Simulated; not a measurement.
Zr₇GeO₁₆ (cell with a defect)

```
Ge Zr O
1.0
    -5.11583   -5.11583    0.00000
    -5.11583    0.00000   -5.11583
     0.00000   -5.11583   -5.11583
Ge Zr O
1 7 16
Direct
  0.50141 0.49770 0.00050
  0.99816 0.50125 0.00364
  0.50495 0.99411 0.00399
  0.99784 0.99420 0.00399
  0.50473 0.50122 0.49713
  0.99808 0.50120 0.49697
  0.50479 0.99419 0.49693
  0.00116 0.99791 0.50035
  0.39882 0.39514 0.30856
  0.88924 0.33469 0.38802
  0.33810 0.88579 0.38819
  0.88900 0.88570 0.38790
  0.39870 0.39524 0.89756
  0.80946 0.39530 0.89792
  0.39885 0.80576 0.89789
  0.88913 0.88558 0.83722
  0.14628 0.14253 0.06609
  0.64868 0.05592 0.14766
  0.05970 0.64506 0.14764
  0.64881 0.64515 0.14791
  0.14615 0.14271 0.64532
  0.56732 0.14244 0.64519
  0.14607 0.56377 0.64502
  0.64873 0.64503 0.55858
```

Computed with DFT PBE, scalar-relativistic, plane waves, PAW.

Question: What can the converged valence pseudo-density and electron localisation function tell about the bonding?

Answer: Ge–O (1.82 Å): ρ at the midpoint is about 0.96 e/Å³; the ELF peaks at about 0.80 in the valence shell of O, 0.6 Å from its nucleus, and is about 0.55 at the midpoint.
Zr–O (1.99 Å): ρ at the midpoint is about 0.89 e/Å³; the ELF peaks at about 0.85 in the valence shell of O, 0.6 Å from its nucleus, and drops to about 0.25 between the two atoms: no shared electron pair shows on this line.
Zr–O (2.09 Å): ρ is about 0.7 e/Å³ halfway; the ELF peaks at about 0.85 in the valence shell of O, 0.6 Å from its nucleus, and drops to about 0.25 between the two atoms (no localised pair shows between them).
Zr–O (2.15 Å): ρ at the midpoint is about 0.6 e/Å³; the ELF peaks at about 0.85 in the valence shell of O, 0.6 Å from its nucleus, and drops to about 0.20 between the two atoms; no shared electron pair shows on this line.

Question: Does the calculation make it a metal, or give it a gap?

Answer: It is gapped, with a Kohn–Sham gap of 4.0 eV at the computed k-points (the band edges may lie off the mesh, which would make the gap smaller).

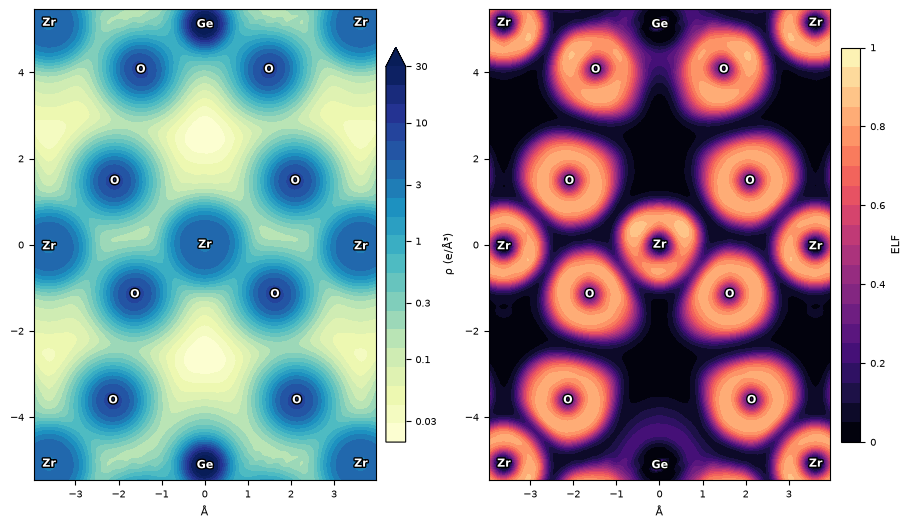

Computed valence pseudo-density and electron localisation function on the (011̄) plane of the calculation cell, in this order. 

The density is the valence pseudo-density of a PAW calculation; it isn't the true density close to the nuclei.

Timing: the PBE relaxation behind this (24 atoms in its input) took 13 s of wall time on 4 threads of AMD EPYC 9R45 (Zen 5), with a peak memory of 1.2 GiB. Command: `dft run input.yaml --threads 4 --pin off --max-ram 10240MiB --backend cpu --events-out ev --progress --plain --runs-dir out`. The host was shared, so the time is rough. The program was a development build.
